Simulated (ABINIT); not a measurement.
**Geometry relaxation of Ni (part 1 of 2)**

The run: geometry relaxation of Ni (Im-3m, 1 atom in the cell). Method and program: Kohn-Sham DFT of a periodic cell, PBEsol, JTH PAW PBE v2.0, spin-polarised (ABINIT 10.8.3).

The structure derives from a Materials Project entry.

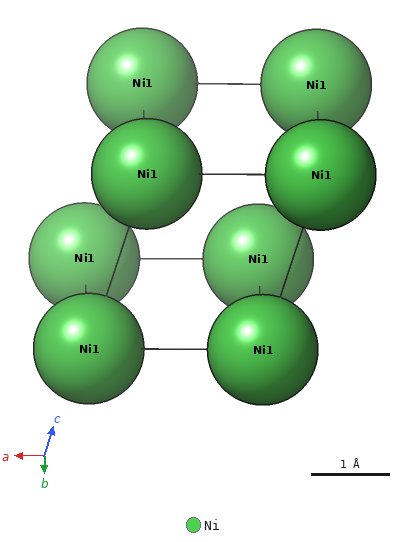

Fig. 1: The input geometry (spheres-only view of the cell of the calculation, seen at an oblique angle; atoms are numbered from 1 in the order of the input). An atom can appear more than once, as a periodic image.

**Input**
```
# Pseudopotentials
pp_dirpath "./"
pseudos "Ni.GGA_PBE-JTH.xml"

# Structure
acell 3*1.0
rprim
    -2.6148432727     2.6148432727     2.6148432727
     2.6148432727    -2.6148432727     2.6148432727
     2.6148432727     2.6148432727    -2.6148432727
ntypat 1
znucl 28
natom 1
typat 1
xred
     0.0000000000     0.0000000000     0.0000000000
chkprim 0
chksymtnons 0
tolsym 1.0e-6

# Plane-wave basis
ecut 41.0
pawecutdg 63.0
pawxcdev 0

# k points
kptopt 1
ngkpt 8 8 8
nshiftk 1
shiftk 0.0 0.0 0.0

# Exchange and correlation
ixc -116133

# Bands and occupations
nband 14
occopt 3
tsmear 0.00183747

# Spin
nsppol 2
spinat
     0.0000000000     0.0000000000     1.0000000000

# SCF cycle
nstep 100
tolvrs 1.0e-9

# Output
iomode 3
prtwf 0
prtden 0
prteig 0
prtebands 0

# Relaxation
ionmov 22
ntime 60
tolmxf 0.0002
optcell 2
dilatmx 1.08
ecutsm 0.5
```

Machine: 1 thread of Intel Xeon (Sapphire Rapids), 32 GiB of memory available, shared host.

Launch command:
```bash
abinit run.abi > log 2>&1
```

**Output**
```
.Version 10.8.3 of ABINIT
 Symmetries : space group Im -3 m (#229); Bravais cI (body-center cubic)
================================================================================
 Values of the parameters that define the memory need of the present run
     intxc =       0    ionmov =      22      iscf =      17    lmnmax =      18
     lnmax =       6     mgfft =      30  mpssoang =       3    mqgrid =    3001
     natom =       1  nloc_mem =       2    nspden =       2   nspinor =       1
    nsppol =       2      nsym =      48    n1xccc =       1    ntypat =       1
    occopt =       3   xclevel =       2
       mpw =        1144          nfft =       27000          nkpt =          29
 PAW method is used; the additional fine FFT grid is defined by:
   mgfftf=        36    nfftf =     46656
================================================================================
================================================================================

--------------------------------------------------------------------------------
------------- Echo of variables that govern the present computation ------------
--------------------------------------------------------------------------------
 -outvars: echo values of preprocessed input variables --------
            acell      1.0000000000E+00  1.0000000000E+00  1.0000000000E+00 Bohr
              amu      5.86900000E+01
          chkprim           0
      chksymtnons           0
          dilatmx      1.08000000E+00
             ecut      4.10000000E+01 Hartree
           ecutsm      5.00000000E-01 Hartree
           ionmov          22
              ixc     -116133
         kptrlatt        8    0    0      0    8    0      0    0    8
          kptrlen      3.62323312E+01
            natom           1
            nband          14
            ngfft          30      30      30
          ngfftdg          36      36      36
             nkpt          29
           nspden           2
           nsppol           2
            nstep         100
             nsym          48
            ntime          60
           ntypat           1
           occopt           3
          optcell           2
        pawecutdg      6.30000000E+01 Hartree
         pawxcdev           0
           prtden           0
        prtebands           0
           prteig           0
            prtwf           0
            rprim     -2.6148432727E+00  2.6148432727E+00  2.6148432727E+00
                       2.6148432727E+00 -2.6148432727E+00  2.6148432727E+00
                       2.6148432727E+00  2.6148432727E+00 -2.6148432727E+00
          spgroup         229
           spinat      0.0000000000E+00  0.0000000000E+00  1.0000000000E+00
           tolmxf      2.00000000E-04
           tolsym      1.00000000E-06
           tolvrs      1.00000000E-09
           tsmear      1.83747000E-03 Hartree
            typat      1
           useylm           1
            znucl       28.00000

================================================================================

 chkinp: Checking input parameters for consistency.

================================================================================
== DATASET  1 ==================================================================

--- !DatasetInfo
iteration_state: {dtset: 1, }
dimensions: {natom: 1, nkpt: 29, mband: 14, nsppol: 2, nspinor: 1, nspden: 2, mpw: 1144, }
cutoff_energies: {ecut:  41.0, pawecutdg:  63.0, }
electrons: {nelect:   1.80000000E+01, charge:   0.00000000E+00, occopt:   3.00000000E+00, tsmear:   1.83747000E-03, }
meta: {optdriver: 0, ionmov: 22, optcell: 2, iscf: 17, paral_kgb: 0, }
...

 Real(R)+Recip(G) space primitive vectors, cartesian coordinates (Bohr,Bohr^-1):
 R(1)= -2.6148433  2.6148433  2.6148433  G(1)=  0.0000000  0.1912160  0.1912160
 R(2)=  2.6148433 -2.6148433  2.6148433  G(2)=  0.1912160  0.0000000  0.1912160
 R(3)=  2.6148433  2.6148433 -2.6148433  G(3)=  0.1912160  0.1912160  0.0000000
 Unit cell volume ucvol=  7.1514973E+01 bohr^3
 Angles (23,13,12)=  1.09471221E+02  1.09471221E+02  1.09471221E+02 degrees

 Coarse grid specifications (used for wave-functions):

 getcut: wavevector=  0.0000  0.0000  0.0000  ngfft=  30  30  30
         ecut(hartree)=     47.822   => boxcut(ratio)=   2.12782

 Fine grid specifications (used for densities):

 getcut: wavevector=  0.0000  0.0000  0.0000  ngfft=  36  36  36
         ecut(hartree)=     73.483   => boxcut(ratio)=   2.05986

--- Pseudopotential description ------------------------------------------------
- pspini: atom type   1  psp file is ./Ni.GGA_PBE-JTH.xml
 Pseudopotential format is: paw10
 basis_size (lnmax)=  6 (lmn_size= 18), orbitals=   0   0   1   1   2   2
 Spheres core radius: rc_sph= 1.81432190
 Shapefunction is SIN type: shapef(r)=[sin(pi*r/rshp)/(pi*r/rshp)]**2
 Radius for shape functions =  1.60094920
 Compensation charge density is not taken into account in XC energy/potential

   3.95860501E+02                                ecore*ucvol(ha*bohr**3)
--------------------------------------------------------------------------------

================================================================================

=== [ionmov=22] Limited-memory Broyden-Fletcher-Goldfarb-Shanno method
================================================================================

--- Iteration: ( 1/60) Internal Cycle: (1/1)
--------------------------------------------------------------------------------

---SELF-CONSISTENT-FIELD CONVERGENCE--------------------------------------------

--- !BeginCycle
iteration_state: {dtset: 1, itime: 1, icycle: 1, }
solver: {iscf: 17, nstep: 100, nline: 4, wfoptalg: 10, }
tolerances: {tolvrs: 1.00E-09, }
...

     iter   Etot(hartree)      deltaE(h)  residm     nres2   difmagsph maxmagsph
 ETOT  1  -169.84157786027    -1.698E+02 8.442E+00 5.675E+01 4.099E-01 4.099E-01
 ETOT  2  -170.88627635687    -1.045E+00 1.101E-01 2.152E+02 5.204E-02 3.579E-01
 ETOT  3  -170.76727114475     1.190E-01 3.716E-02 3.427E+00 1.864E-01 5.443E-01
 ETOT  4  -170.76745034145    -1.792E-04 1.688E-02 5.743E+00 2.710E-02 5.714E-01
 ETOT  5  -170.76480561754     2.645E-03 1.380E-03 4.602E-01 8.531E-03 5.799E-01
 ETOT  6  -170.76458579195     2.198E-04 9.996E-04 1.176E-02 3.671E-03 5.836E-01
 ETOT  7  -170.76458552936     2.626E-07 3.263E-04 4.945E-03 8.640E-04 5.827E-01
 ETOT  8  -170.76458230557     3.224E-06 5.694E-04 8.212E-04 1.394E-03 5.813E-01
 ETOT  9  -170.76458199006     3.155E-07 2.412E-04 8.007E-05 1.327E-03 5.800E-01
 ETOT 10  -170.76458196836     2.171E-08 3.245E-04 4.023E-06 2.842E-04 5.797E-01
 ETOT 11  -170.76458197476    -6.400E-09 1.466E-04 6.536E-07 6.130E-04 5.791E-01
 ETOT 12  -170.76458197487    -1.137E-10 1.804E-04 6.676E-07 9.991E-05 5.792E-01
 ETOT 13  -170.76458197459     2.789E-10 8.181E-05 3.557E-08 3.223E-06 5.792E-01
 ETOT 14  -170.76458197457     1.819E-11 9.758E-05 8.002E-10 5.471E-06 5.792E-01

 At SCF step   14       nres2   =  8.00E-10 < tolvrs=  1.00E-09 =>converged.

 Cartesian components of stress tensor (hartree/bohr^3)
  sigma(1 1)=  3.07383192E-05  sigma(3 2)=  0.00000000E+00
  sigma(2 2)=  3.07383192E-05  sigma(3 1)=  0.00000000E+00
  sigma(3 3)=  3.07383192E-05  sigma(2 1)=  0.00000000E+00

--- !ResultsGS
iteration_state: {dtset: 1, itime: 1, icycle: 1, }
comment   : Summary of ground state results
lattice_vectors:
- [ -2.6148433,   2.6148433,   2.6148433, ]
- [  2.6148433,  -2.6148433,   2.6148433, ]
- [  2.6148433,   2.6148433,  -2.6148433, ]
lattice_lengths: [   4.52904,    4.52904,    4.52904, ]
lattice_angles: [109.471, 109.471, 109.471, ] # degrees, (23, 13, 12)
lattice_volume:   7.1514973E+01
convergence: {deltae:  1.819E-11, res2:  8.002E-10, residm:  9.758E-05, diffor: null, }
etotal    :  -1.70764582E+02
entropy   :   0.00000000E+00
fermie    :   4.28555437E-01
cartesian_stress_tensor: # hartree/bohr^3
- [  3.07383192E-05,   0.00000000E+00,   0.00000000E+00, ]
- [  0.00000000E+00,   3.07383192E-05,   0.00000000E+00, ]
- [  0.00000000E+00,   0.00000000E+00,   3.07383192E-05, ]
pressure_GPa:  -9.0435E-01
xred      :
- [  0.0000E+00,   0.0000E+00,   0.0000E+00, Ni]
cartesian_forces: # hartree/bohr
- [ -0.00000000E+00,  -0.00000000E+00,  -0.00000000E+00, ]
force_length_stats: {min:   0.00000000E+00, max:   0.00000000E+00, mean:   0.00000000E+00, }
...

 Integrated electronic and magnetization densities in atomic spheres:
 ------------------------------------------------------------------------------------------------------------
 Radius=ratsph(iatom), smearing ratsm=  0.0000. Diff(up-dn)=approximate z local magnetic moment.
    Atom    Radius    up_density   dn_density  Total(up+dn)  Diff(up-dn)
    1 Ni   1.81432     8.218472     7.639265     15.857737     0.579206
 ------------------------------------------------------------------------------------------------------------
  Sum:                 8.218472     7.639265     15.857737     0.579206
 Total magnetization (from the atomic spheres):                0.579206
 Total magnetization (exact up - dn):                          0.553296

---OUTPUT-----------------------------------------------------------------------

 Cartesian coordinates (xcart) [bohr]
  0.00000000000000E+00  0.00000000000000E+00  0.00000000000000E+00
 Reduced coordinates (xred)
  0.00000000000000E+00  0.00000000000000E+00  0.00000000000000E+00
 Cartesian forces (fcart) [Ha/bohr]; max,rms= 0.00000E+00 0.00000E+00 (free atoms)
 -0.00000000000000E+00 -0.00000000000000E+00 -0.00000000000000E+00
 Gradient of E wrt nuclear positions in reduced coordinates (gred)
  0.00000000000000E+00  0.00000000000000E+00 -0.00000000000000E+00
 Scale of Primitive Cell (acell) [bohr]
  1.00000000000000E+00  1.00000000000000E+00  1.00000000000000E+00
 Real space primitive translations (rprimd) [bohr]
 -2.61484327270000E+00  2.61484327270000E+00  2.61484327270000E+00
  2.61484327270000E+00 -2.61484327270000E+00  2.61484327270000E+00
  2.61484327270000E+00  2.61484327270000E+00 -2.61484327270000E+00
 Unitary Cell Volume (ucvol) [Bohr^3]=  7.15149734322930E+01
 Angles (23,13,12)= [degrees]
  1.09471220634491E+02  1.09471220634491E+02  1.09471220634491E+02
 Lengths [Bohr]
  4.52904140214608E+00  4.52904140214608E+00  4.52904140214608E+00
 Stress tensor in cartesian coordinates (strten) [Ha/bohr^3]
  3.07383191529842E-05  0.00000000000000E+00  0.00000000000000E+00
  0.00000000000000E+00  3.07383191529842E-05  0.00000000000000E+00
  0.00000000000000E+00  0.00000000000000E+00  3.07383191529426E-05
 Total energy (etotal) [Ha]= -1.70764581974572E+02

--- Iteration: ( 2/60) Internal Cycle: (1/1)
--------------------------------------------------------------------------------

---SELF-CONSISTENT-FIELD CONVERGENCE--------------------------------------------

--- !BeginCycle
iteration_state: {dtset: 1, itime: 2, icycle: 1, }
solver: {iscf: 17, nstep: 100, nline: 4, wfoptalg: 10, }
tolerances: {tolvrs: 1.00E-09, }
...

     iter   Etot(hartree)      deltaE(h)  residm     nres2   difmagsph maxmagsph
 ETOT  1  -170.76493674769    -1.708E+02 5.140E-02 6.353E-01 5.799E-01 5.799E-01
 ETOT  2  -170.76585528121    -9.185E-04 2.423E-02 2.204E+00 3.499E-03 5.834E-01
 ETOT  3  -170.76457445924     1.281E-03 3.611E-02 1.374E-02 5.013E-03 5.784E-01
 ETOT  4  -170.76458660354    -1.214E-05 9.950E-04 6.423E-04 3.691E-04 5.780E-01
 ETOT  5  -170.76458616621     4.373E-07 1.030E-04 8.467E-05 3.054E-04 5.777E-01
 ETOT  6  -170.76458611528     5.093E-08 3.727E-04 3.431E-06 6.299E-05 5.777E-01
 ETOT  7  -170.76458612120    -5.922E-09 8.586E-05 3.461E-06 2.543E-04 5.774E-01
 ETOT  8  -170.76458611925     1.953E-09 3.745E-04 7.901E-08 6.047E-05 5.774E-01
 ETOT  9  -170.76458611944    -1.948E-10 8.629E-05 1.053E-08 7.573E-05 5.773E-01
 ETOT 10  -170.76458611944     2.558E-13 3.697E-04 1.424E-09 6.880E-06 5.773E-01
 ETOT 11  -170.76458611944    -2.558E-13 8.311E-05 1.903E-10 1.432E-07 5.773E-01

 At SCF step   11       nres2   =  1.90E-10 < tolvrs=  1.00E-09 =>converged.
```

Hardware: one thread of Intel Xeon Platinum 8488C (Sapphire Rapids).
